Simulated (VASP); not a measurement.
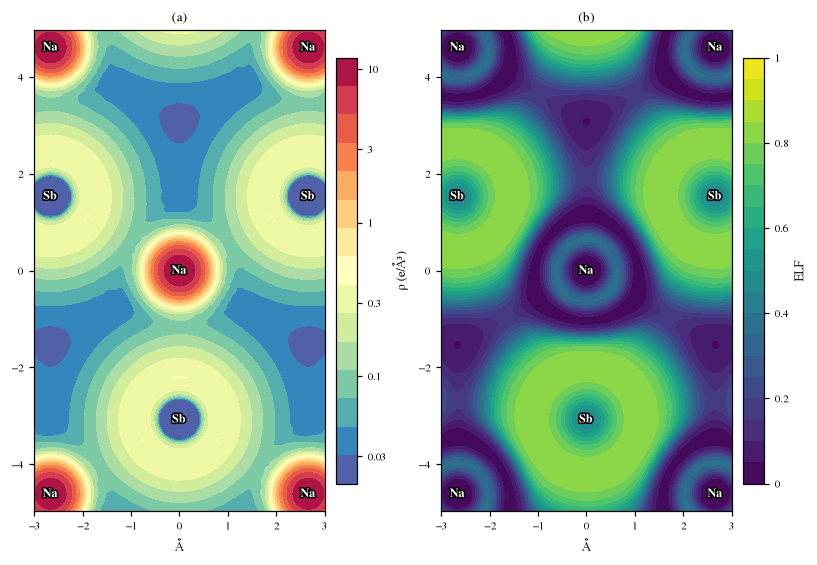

Figure. Na3Sb. (a) valence pseudo-density; (b) ELF on the (001) plane of the conventional cell.

Space group P6₃/mmc; a cell that goes back to a database of computed crystals (as listed there, or changed since), not necessarily the ambient phase.

Method: Kohn-Sham DFT of a periodic cell, PBE, VASP PAW PBE potentials, recommended in VASP 6.6.1.

```
Na Sb
1.0
     5.32068    0.00000    0.00000
    -2.66034    4.60785    0.00000
     0.00000    0.00000    9.47009
Na Sb
6 2
Direct
  0.33333 0.66667 0.91720
  0.66667 0.33333 0.41720
  0.00000 0.00000 0.25000
  0.00000 0.00000 0.75000
  0.33333 0.66667 0.58280
  0.66667 0.33333 0.08280
  0.66667 0.33333 0.75000
  0.33333 0.66667 0.25000
```

### What do the fields say about this system?

Atoms in the plane: Na and Sb.
Na–Sb (3.07 Å): ρ is about 0.16 e/Å³ halfway; the ELF is about 0.70 at the midpoint.
Between the atoms the lowest density in this plane is 0.03 e/Å³.

Timing: the PBE single point behind this (8 atoms in its input) took 2 min on one MPI rank of Intel Xeon Platinum 8559C (Emerald Rapids). Launch command: `mpirun -np 1 vasp_std > vasp.out`. The host was shared with other jobs, which can slow a run.
